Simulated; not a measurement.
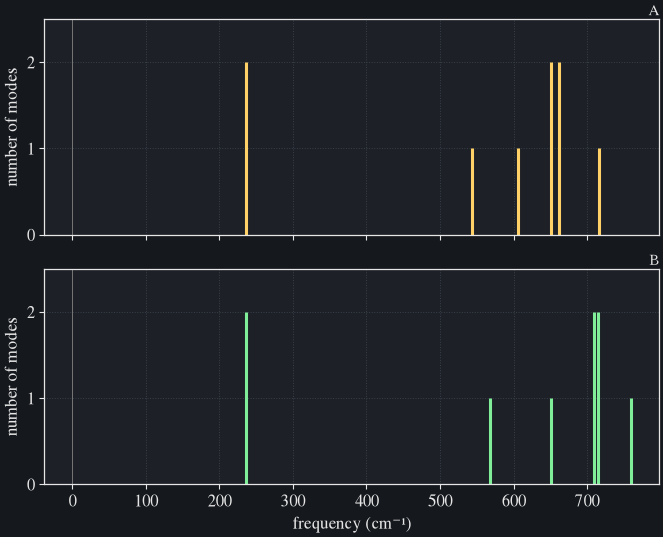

The figure compares two calculations of the zone-centre optical phonon frequencies (the three acoustic modes are left out). The first is for AlN, space group P6_3mc (No. 186).

Starting cell:
```
CELL_PARAMETERS angstrom
3.11552 0.00000 0.00000
-1.55776 2.69812 0.00000
0.00000 0.00000 4.98964
ATOMIC_POSITIONS crystal
Al 0.33333 0.66667 0.00159
Al 0.66667 0.33333 0.50159
N 0.33333 0.66667 0.38341
N 0.66667 0.33333 0.88341
```

How it was computed, with an electronic-structure code: harmonic phonon frequencies at the zone centre with atoms at rest in the given cell, without the long-range term of polar modes, the three translations left out, imaginary frequencies are negative; plane waves with PAW datasets, Γ-centred k mesh. Level: PBE, no spin polarisation.

wave cutoff 420 eV; k mesh 12×12×6; occupations fixed; pressure 3 GPa; phonon method linear response.

In the second, the cell is compressed by 5.2 % in volume, to 9.94 Å³/atom, with shape and atoms relaxed (pressure 15 GPa against 3).

Which of A and B is the second calculation, and what did the change do?

Answer. B. The highest mode rises from 716.4 to 760.3 cm⁻¹ (+6.1 %) and the lowest optical mode hardly changes (236.5 and 236.1 cm⁻¹). The shift of the highest mode amounts to a Grüneisen parameter of 1.12.

Of two timed runs behind this (PBE phonon), the shorter took 2 min of wall time and the longer 2.3 min, on one thread of Intel Xeon Platinum 8259CL (Skylake/Cascade Lake). Launch command: `dft run input.yaml --threads 1 --pin off --max-ram 3072MiB --backend cpu --events-out ev --progress --plain --runs-dir out`. The hosts were shared, and the program was a development build.
